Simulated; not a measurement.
Nudged elastic band, with input and output: LiMg8O8

System: LiMg8O8 (defect cell, 17 atoms in the cell).
Method: DFT PBE, scalar-relativistic, plane waves, PAW, PAW set soft_1.

The structure derives from an entry of the Crystallography Open Database. One setting was made poor on purpose. It belongs to a series of runs on one base structure; here: an input spoilt on purpose.

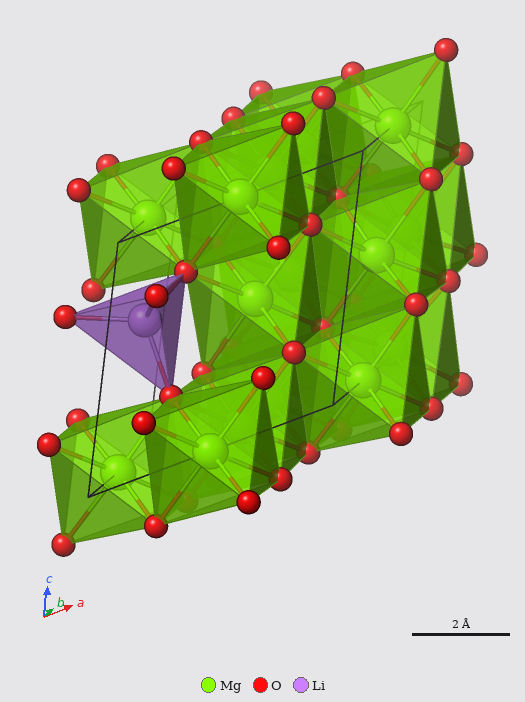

Fig. 1: The starting structure (polyhedral view of the cell of the calculation, seen slightly off an axis; polyhedra are completed across the faces of the cell). An atom can appear more than once, as a periodic image.

The input:
```yaml
crystal:
  lattice:
    - [0.0, 3.952, 3.952]
    - [3.952, 0.0, 3.952]
    - [3.952, 3.952, 0.0]
  atoms:
    - { symbol: Mg, position: [-0.01178765, -0.01116026, 0.03483012] }
    - { symbol: O, position: [0.2475525, 0.24815856, 0.25682787] }
    - { symbol: Mg, position: [-0.01176713, -0.01116747, 0.48952932] }
    - { symbol: O, position: [0.24757591, 0.24819861, 0.74891764] }
    - { symbol: Mg, position: [0.00062194, 0.49979663, 0.00051464] }
    - { symbol: O, position: [0.25885236, 0.74705023, 0.24773154] }
    - { symbol: Mg, position: [-0.0117876, 0.53413275, 0.48953471] }
    - { symbol: O, position: [0.24757094, 0.7560593, 0.74889129] }
    - { symbol: Mg, position: [0.49917975, 0.00121806, 0.00051781] }
    - { symbol: O, position: [0.74645313, 0.25944163, 0.2477427] }
    - { symbol: Mg, position: [0.53350174, -0.01116947, 0.48952906] }
    - { symbol: O, position: [0.75540521, 0.24819748, 0.74891475] }
    - { symbol: Mg, position: [0.4991601, 0.4997945, 0.00051355] }
    - { symbol: O, position: [0.74645665, 0.74705037, 0.24773043] }
    - { symbol: Mg, position: [0.49919169, 0.49981172, 0.50189915] }
    - { symbol: O, position: [0.74645863, 0.74706425, 0.76010992] }
    - { symbol: Li, position: [0.12445763, 0.12518901, 0.62600681] }
magnetization:
  spin_polarized: true
basis:
  ecutwfc: 420.0
kpoints:
  mp_grid: { grid: [3, 3, 3] }
hamiltonian:
  xc: pbe
  pseudopotentials: { kind: paw, paw: { folder: soft_1 } }
scf:
  occupations: { method: fermi_dirac, width: 0.02 }
  lower_state_search: "off"
  max_iter: 91
neb:
  images: 3
  f_tol: 0.05
  initial_path: idpp
  max_iterations: 8
  optimiser: fire
  final_atoms:
    - { symbol: Mg, position: [-0.01178765, -0.01116026, 0.03483012] }
    - { symbol: O, position: [0.2475525, 0.24815856, 0.25682787] }
    - { symbol: Mg, position: [-0.01176713, -0.01116747, 0.48952932] }
    - { symbol: O, position: [0.24757591, 0.24819861, 0.74891764] }
    - { symbol: Mg, position: [0.00062194, 0.49979663, 0.00051464] }
    - { symbol: O, position: [0.25885236, 0.74705023, 0.24773154] }
    - { symbol: Mg, position: [-0.0117876, 0.53413275, 0.48953471] }
    - { symbol: O, position: [0.24757094, 0.7560593, 0.74889129] }
    - { symbol: Mg, position: [0.49917975, 0.00121806, 0.00051781] }
    - { symbol: O, position: [0.74645313, 0.25944163, 0.2477427] }
    - { symbol: Mg, position: [0.53350174, -0.01116947, 0.48952906] }
    - { symbol: O, position: [0.75540521, 0.24819748, 0.74891475] }
    - { symbol: Mg, position: [0.4991601, 0.4997945, 0.00051355] }
    - { symbol: O, position: [0.74645665, 0.74705037, 0.24773043] }
    - { symbol: Mg, position: [0.49919169, 0.49981172, 0.50189915] }
    - { symbol: O, position: [0.74645863, 0.74706425, 0.76010992] }
    - { symbol: Li, position: [0.12445763, 0.12518901, 0.62600681] }
  order_check: true
```

Machine: 4 threads of AMD EPYC (Zen 5), 16 GiB of memory available, shared host.

Launched with:
```bash
dft run input.yaml --threads 4 --pin off --max-ram 10240MiB --backend cpu --events-out ev --progress --plain --runs-dir out
```

What the program printed:
```
Error: invalid value for `neb.final_atoms`: is identical to crystal.atoms — the two endpoints must differ for a path to exist
```

Outcome:

- outcome: refused by the program

The program refused the input: “invalid value for `neb.final_atoms`: is identical to crystal.atoms — the two endpoints must differ for a path to exist” A deliberately poor setting: bad input.

Run time: the PBE path search behind this (17 atoms in its input) lasted 0.02 s of wall time on 4 threads of AMD EPYC 9R45 (Zen 5). The machine was shared, and the program was a development build.
